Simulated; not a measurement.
# LaCuSb$_{2}$: what the fields show

```
CELL_PARAMETERS angstrom
4.30424 0.00000 0.00000
0.00000 4.30424 0.00000
0.00000 0.00000 9.91054
ATOMIC_POSITIONS crystal
La 0.00000 0.50000 0.74692
La 0.50000 0.00000 0.25308
Cu 0.50000 0.50000 0.50000
Cu 0.00000 0.00000 0.50000
Sb 0.50000 0.50000 0.00000
Sb 0.00000 0.00000 0.00000
Sb 0.00000 0.50000 0.34679
Sb 0.50000 0.00000 0.65321
```

Space group P4/nmm; a structure from a database of computed crystals, not necessarily the ambient phase; changed on purpose from its base cell (volume × 0.91, shape and atoms relaxed); computed pressure about 7 GPa in this cell; computed without spin polarisation.

Theory: DFT PBE, scalar-relativistic, plane waves, PAW.

In a PAW calculation such maps are meaningful between the atoms, not at the nuclei.

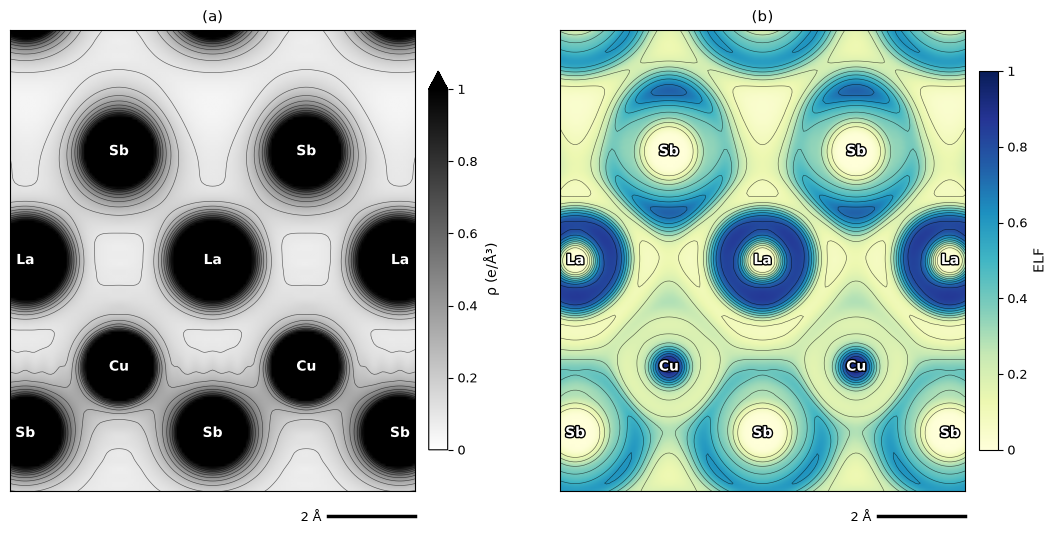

Figure 1. (a) valence charge density (pseudo); (b) electron localisation function on the (100) plane of the conventional cell.

Question: Read the bonding off the picture.

Answer: The plane passes through La, Cu and Sb nuclei. Cu–Sb (2.63 Å): ρ at the midpoint is about 0.35 e/Å³; the ELF is about 0.45 at the midpoint. La–Cu (3.26 Å): ρ at the midpoint is about 0.13 e/Å³; the ELF is about 0.10 at the midpoint (no localised pair shows between them). La–Sb (3.30 Å): ρ is about 0.18 e/Å³ halfway; the ELF peaks at about 0.60 in the valence shell of Sb, 1.3 Å from its nucleus, and drops to about 0.20 between the two atoms; no shared electron pair shows on this line. Between the atoms the lowest density in this plane is 0.04 e/Å³. The features right at La and Cu lie inside the PAW spheres, where the map follows smoothed inner orbitals and isn't to be read closely.

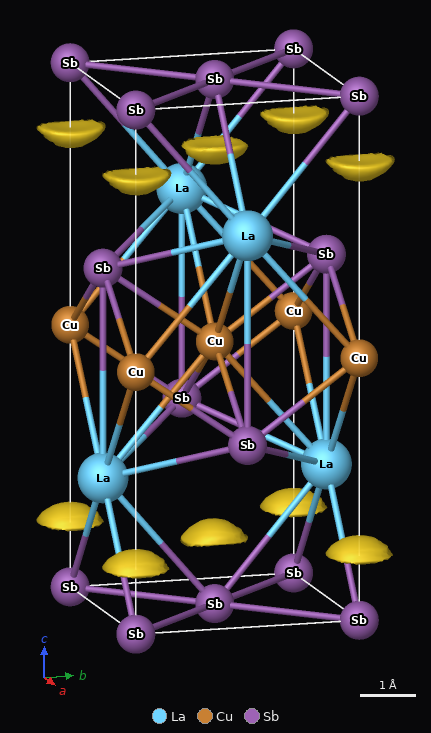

Figure 2. Isosurface of the electron localisation function at 0.65 (yellow), seen slightly off an axis. Only the valence region is drawn (cores and ρ < 0.01 e/Å³ removed). Sticks mark near contacts.

Question: Describe the localisation domains.

Answer: The surface consists of four lobes on Sb, pointing away from the bonds (lone pairs), counted in one cell of 8 atoms. Any copies at cell faces, edges or corners count once.


 Sb–Sb (3.04 Å): the ELF is about 0.50 at the midpoint.

Question: Does the calculation make it a metal, or give it a gap?

Answer: It has no gap at the Fermi level in this calculation.

The PBE fixed-volume relaxation behind this (8 atoms in its input) needed 42 s on 4 threads of Intel Xeon 6975P-C (Granite Rapids), with a peak memory of 1 GiB. Launch command: `dft run input.yaml --threads 4 --pin off --max-ram 10240MiB --backend cpu --events-out ev --progress --plain --runs-dir out`. The host was shared, so the time is rough. The program was a development build.
